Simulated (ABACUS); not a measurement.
## Run report: ThP, tune calculation (part 2 of 2)

ThP (2 atoms in the cell); Kohn-Sham DFT of a periodic cell, LDA, PseudoDojo NC SR 0.4.1 LDA standard, unnamed-code NC actinides, no spin polarisation (ABACUS 3.10.1); cutoff 1673.5 eV, 7×7×7 k-mesh, Gaussian smearing of 0.1 eV. The structure derives from an entry of the Crystallography Open Database. It belongs to a series of runs on one base structure; here: mixing_type: broyden.

### What the program printed, continued
```
----------------------------------------------------------

 LCAO ALGORITHM --------------- ION=   1  ELEC=   5--------------------------------

 Density error is 0.000397366495323
----------------------------------------------------------
     Energy           Rydberg                 eV
----------------------------------------------------------
 E_KohnSham     -881.8004717826      -11997.5109153320
 E_Harris       -881.9120965392      -11999.0296480597
 E_Fermi        1.1444004063         15.5703663187
----------------------------------------------------------

 LCAO ALGORITHM --------------- ION=   1  ELEC=   6--------------------------------

 Density error is 3.54160096886e-05
----------------------------------------------------------
     Energy           Rydberg                 eV
----------------------------------------------------------
 E_KohnSham     -881.8004755600      -11997.5109667259
 E_Harris       -881.7956761654      -11997.4456676117
 E_Fermi        1.1440501744         15.5656011696
----------------------------------------------------------

 LCAO ALGORITHM --------------- ION=   1  ELEC=   7--------------------------------

 Density error is 3.00701398673e-06
----------------------------------------------------------
     Energy           Rydberg                 eV
----------------------------------------------------------
 E_KohnSham     -881.8004755663      -11997.5109668109
 E_Harris       -881.8000392965      -11997.5050310569
 E_Fermi        1.1440712371         15.5658877427
----------------------------------------------------------

 LCAO ALGORITHM --------------- ION=   1  ELEC=   8--------------------------------

 Density error is 3.0782935328e-07
----------------------------------------------------------
     Energy           Rydberg                 eV
----------------------------------------------------------
 E_KohnSham     -881.8004755664      -11997.5109668126
 E_Harris       -881.8004111112      -11997.5100898547
 E_Fermi        1.1440725141         15.5659051175
----------------------------------------------------------

 LCAO ALGORITHM --------------- ION=   1  ELEC=   9--------------------------------

 Density error is 3.73032875533e-08
----------------------------------------------------------
     Energy           Rydberg                 eV
----------------------------------------------------------
 E_KohnSham     -881.8004755664      -11997.5109668126
 E_KS(sigma->0) -881.8001939012      -11997.5071345613
 E_Harris       -881.8004783158      -11997.5110042207
 E_band         -159.5684559982      -2171.0402226373
 E_one_elec     -632.2789510628      -8602.5964599171
 E_Hartree      275.4675102942       3747.9277538750
 E_xc           -109.9407846507      -1495.8211138404
 E_Ewald        -415.0476868168      -5647.0134824276
 E_entropy(-TS) -0.0005633303        -0.0076645024
 E_descf        0.0000000000         0.0000000000
 E_exx          0.0000000000         0.0000000000
 E_Fermi        1.1440727260         15.5659079995
----------------------------------------------------------

 charge density convergence is achieved
 final etot is -11997.510967 eV
 EFERMI = 15.565907999 eV

 STATE ENERGY(eV) AND OCCUPATIONS    NSPIN == 1
 1/20 kpoint (Cartesian) = 0.0000 0.0000 0.0000 (1934 pws)
       1       -260.409     0.00583090
       2       -167.720     0.00583090
       3       -167.720     0.00583090
       4       -167.720     0.00583090
       5       -68.4433     0.00583090
       6       -68.4433     0.00583090
       7       -68.4433     0.00583090
       8       -68.4372     0.00583090
       9       -68.4372     0.00583090
      10       -24.2274     0.00583090
      11       -1.74343     0.00583090
      12       -1.74343     0.00583090
      13       -1.74343     0.00583090
      14        4.46164     0.00583090
      15        13.8605     0.00583090
      16        13.8605     0.00583090
      17        13.8605     0.00583090
      18        15.6506    0.000672966
      19        15.6506    0.000672966
      20        15.6506    0.000672966
      21        16.7518        0.00000
      22        16.7900        0.00000

 2/20 kpoint (Cartesian) = 0.024529 0.024529 0.024529 (1930 pws)
       1       -260.409      0.0466472
       2       -167.720      0.0466472
       3       -167.720      0.0466472
       4       -167.720      0.0466472
       5       -68.4433      0.0466472
       6       -68.4433      0.0466472
       7       -68.4433      0.0466472
       8       -68.4372      0.0466472
       9       -68.4372      0.0466472
      10       -24.2197      0.0466472
      11       -1.97709      0.0466472
      12       -1.75912      0.0466472
      13       -1.75912      0.0466472
      14        4.87425      0.0466472
      15        12.9692      0.0466472
      16        13.3498      0.0466472
      17        13.3498      0.0466472
      18        15.5216      0.0342566
      19        15.9284    6.86535e-09
      20        15.9284    6.86535e-09
      21        17.2315        0.00000
      22        17.2315        0.00000

 3/20 kpoint (Cartesian) = 0.049058 0.049058 0.049058 (1928 pws)
       1       -260.409      0.0466472
       2       -167.720      0.0466472
       3       -167.720      0.0466472
       4       -167.720      0.0466472
       5       -68.4432      0.0466472
       6       -68.4432      0.0466472
       7       -68.4432      0.0466472
       8       -68.4372      0.0466472
       9       -68.4372      0.0466472
      10       -24.2020      0.0466472
      11       -2.43278      0.0466472
      12       -1.79408      0.0466472
      13       -1.79408      0.0466472
      14        5.80357      0.0466472
      15        11.5188      0.0466472
      16        12.5899      0.0466472
      17        12.5899      0.0466472
      18        15.7363    0.000371846
      19        16.5456        0.00000
      20        16.5456        0.00000
      21        17.6851        0.00000
      22        17.6851        0.00000

 4/20 kpoint (Cartesian) = 0.073587 0.073587 0.073587 (1931 pws)
       1       -260.409      0.0466472
       2       -167.720      0.0466472
       3       -167.720      0.0466472
       4       -167.720      0.0466472
       5       -68.4432      0.0466472
       6       -68.4432      0.0466472
       7       -68.4432      0.0466472
       8       -68.4372      0.0466472
       9       -68.4372      0.0466472
      10       -24.1877      0.0466472
      11       -2.74889      0.0466472
      12       -1.82178      0.0466472
      13       -1.82178      0.0466472
      14        6.63613      0.0466472
      15        10.4636      0.0466472
      16        12.1439      0.0466472
      17        12.1439      0.0466472
      18        16.3780        0.00000
      19        17.0241        0.00000
      20        17.0241        0.00000
      21        17.8437        0.00000
      22        17.8437        0.00000

 5/20 kpoint (Cartesian) = 0.0000 0.0000 0.049058 (1922 pws)
       1       -260.409      0.0349854
       2       -167.720      0.0349854
       3       -167.720      0.0349854
       4       -167.720      0.0349854
       5       -68.4433      0.0349854
       6       -68.4433      0.0349854
       7       -68.4433      0.0349854
       8       -68.4372      0.0349854
       9       -68.4372      0.0349854
      10       -24.2171      0.0349854
      11       -1.96500      0.0349854
      12       -1.80425      0.0349854
      13       -1.80425      0.0349854
      14        4.95202      0.0349854
      15        12.3690      0.0349854
      16        13.7096      0.0349854
      17        13.7096      0.0349854
      18        14.8979      0.0349854
      19        16.3351        0.00000
      20        16.3351        0.00000
      21        16.9013        0.00000
      22        17.2638        0.00000

 6/20 kpoint (Cartesian) = 0.024529 0.073587 0.024529 (1925 pws)
       1       -260.409       0.139942
       2       -167.720       0.139942
       3       -167.720       0.139942
       4       -167.720       0.139942
       5       -68.4433       0.139942
       6       -68.4432       0.139942
       7       -68.4432       0.139942
       8       -68.4372       0.139942
       9       -68.4372       0.139942
      10       -24.2028       0.139942
      11       -2.29308       0.139942
      12       -1.85716       0.139942
      13       -1.84016       0.139942
      14        5.53417       0.139942
      15        11.6227       0.139942
      16        13.0624       0.139942
      17        13.2625       0.139942
      18        14.9223       0.139942
      19        16.7420        0.00000
      20        16.8772        0.00000
      21        17.3421        0.00000
      22        17.5798        0.00000

[... levels at 14 further k points ...]

 correction force for each atom along direction 1 is 3.80860e-13
 correction force for each atom along direction 2 is 7.77804e-13
 correction force for each atom along direction 3 is 4.06969e-13
------------------------------------------------------------------------------------------
 TOTAL-FORCE (eV/Angstrom)
------------------------------------------------------------------------------------------
                       Th1         0.0000000000         0.0000000000         0.0000000000
                        P1         0.0000000000         0.0000000000         0.0000000000
------------------------------------------------------------------------------------------

----------------------------------------------------------------
 TOTAL-STRESS (KBAR)
----------------------------------------------------------------
       -29.0069108806        -0.0000000000        -0.0000000000
         0.0000000000       -29.0069108806         0.0000000000
        -0.0000000000         0.0000000000       -29.0069108806
----------------------------------------------------------------
 TOTAL-PRESSURE: -29.006911 KBAR

 --------------------------------------------
 !FINAL_ETOT_IS -11997.5109668125533062 eV
 --------------------------------------------
```

### Standard output
```
ABACUS v3.10.1

               Atomic-orbital Based Ab-initio Computation at UStc

 dft_functional readin is: pz
 dft_functional in pseudopot file is: PW
 Please make sure this is what you need
 dft_functional readin is: pz
 dft_functional in pseudopot file is: SLAPWNOGXNOGC
 Please make sure this is what you need

%%%%%%%%%%%%%%%%%%%%%%%%%%%%%%%%%%%%%%%%%%%%%%%%%%%%%%%%%%%%%%%%%%%%%%%%%%%%%%%%%%%%%%%%%%%%%%%%%%%%%%%%%
 Warning: the number of valence electrons in pseudopotential > 4 for Th: [Rn] 6d2 7s2
 Pseudopotentials with additional electrons can yield (more) accurate outcomes, but may be less efficient.
 If you're confident that your chosen pseudopotential is appropriate, you can safely ignore this warning.
%%%%%%%%%%%%%%%%%%%%%%%%%%%%%%%%%%%%%%%%%%%%%%%%%%%%%%%%%%%%%%%%%%%%%%%%%%%%%%%%%%%%%%%%%%%%%%%%%%%%%%%%%

 UNIFORM GRID DIM        : 60 * 60 * 60
 UNIFORM GRID DIM(BIG)   : 20 * 20 * 20
 ---------------------------------------------------------
 Self-consistent calculations for electrons
 ---------------------------------------------------------
 SPIN    KPOINTS         PROCESSORS  THREADS     NBASE
 1       20              4           4           87
 ---------------------------------------------------------
 Use Systematically Improvable Atomic bases
 ---------------------------------------------------------
 ELEMENT ORBITALS        NBASE       NATOM       XC
 Th      5s4p4d3f-8au    58          1
 P       3s3p2d1f-7au    29          1
 ---------------------------------------------------------
 Initial plane wave basis and FFT box
 ---------------------------------------------------------
 -------------------------------------------
 SELF-CONSISTENT :
 -------------------------------------------
 START CHARGE      : atomic
 ITER       ETOT/eV          EDIFF/eV         DRHO     TIME/s
 GV1     -1.19959576e+04   0.00000000e+00   5.7839e-02   1.77
 GV2     -1.19972335e+04  -1.27596265e+00   2.6301e-02   1.67
 GV3     -1.19975045e+04  -2.70988047e-01   6.4656e-03   1.67
 GV4     -1.19975094e+04  -4.89524293e-03   1.6909e-03   1.66
 GV5     -1.19975109e+04  -1.51223777e-03   3.9737e-04   1.64
 GV6     -1.19975110e+04  -5.13939227e-05   3.5416e-05   1.66
 GV7     -1.19975110e+04  -8.49883096e-08   3.0070e-06   1.71
 GV8     -1.19975110e+04  -1.76179242e-09   3.0783e-07   1.75
 GV9     -1.19975110e+04   9.12605381e-11   3.7303e-08   1.70
----------------------------------------------------------------
 TOTAL-STRESS (KBAR)
----------------------------------------------------------------
       -29.0069108806        -0.0000000000        -0.0000000000
         0.0000000000       -29.0069108806         0.0000000000
        -0.0000000000         0.0000000000       -29.0069108806
----------------------------------------------------------------
 TOTAL-PRESSURE: -29.006911 KBAR
```

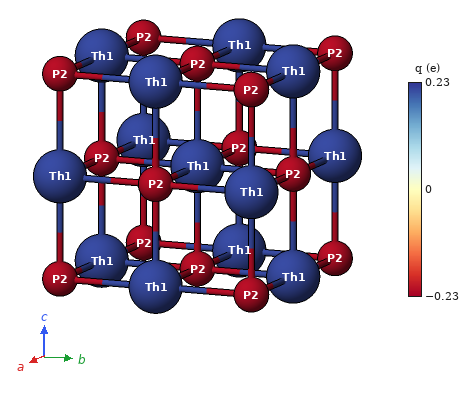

**Figure 1.** Mulliken charges, as the colour of each atom (ball-and-stick view of the cell 4 times as large as that of the calculation, set on its symmetry axes, seen slightly off an axis; atoms are numbered from 1 in the order of the input). By element: Th +0.21 and P −0.21 e.

The run was set up as follows.

### Input
```
INPUT_PARAMETERS
suffix              ThP
calculation         scf
basis_type          lcao
pseudo_dir          ./
orbital_dir         ./
symmetry            1
dft_functional      pz
ecutwfc             123
pseudo_rcut         10
nspin               1
nbands              22
ks_solver           scalapack_gvx
smearing_method     gauss
smearing_sigma      0.00734986
scf_thr             1e-07
scf_nmax            60
mixing_type         broyden
mixing_beta         0.7
cal_force           1
cal_stress          1
out_mul             1
```

### File STRU
```
ATOMIC_SPECIES
Th 232.0377 Th.upf
P 30.9738 P.upf

NUMERICAL_ORBITAL
Th_confined-atom_8au_5s4p4d3f.orb
P_confined-atom_7au_3s3p2d1f.orb

LATTICE_CONSTANT
1.8897261246

LATTICE_VECTORS
0.0000000000 2.9120000000 2.9120000000
2.9120000000 0.0000000000 2.9120000000
2.9120000000 2.9120000000 0.0000000000

ATOMIC_POSITIONS
Direct

Th
0.0
1
0.5000000000 0.5000000000 0.5000000000 1 1 1

P
0.0
1
0.0000000000 0.0000000000 0.0000000000 1 1 1
```

### File KPT
```
K_POINTS
0
Gamma
7 7 7 0 0 0
```

Command:
```bash
OMP_NUM_THREADS=1 mpirun -np 4 abacus > log
```

### Key numbers

```json
{"quantity": "outcome", "value": "converged"}
{"quantity": "space group (tolerance 0.01 Å)", "value": "Fm-3m (225)"}
{"quantity": "electrons treated", "value": "35"}
{"quantity": "free energy", "value": "−11997.5110 eV"}
{"quantity": "Fermi energy of the self-consistent step", "value": "15.566 eV"}
{"quantity": "gap on the k-point mesh", "value": "none (metallic)"}
{"quantity": "pressure", "value": "−2.90 GPa"}
{"quantity": "largest force (length of the vector)", "value": "under 0.001 eV/Å"}
{"quantity": "hardware", "value": "4 threads of Intel Xeon (Granite Rapids), 64 GiB of memory available, shared host"}
{"quantity": "wall time", "value": "18 s (CPU time 72 s)"}
{"quantity": "peak memory", "value": "0.72 GiB"}
```

Points of doubt noted for this run: home made orbitals. Spin–orbit coupling is left out, which matters for Th.
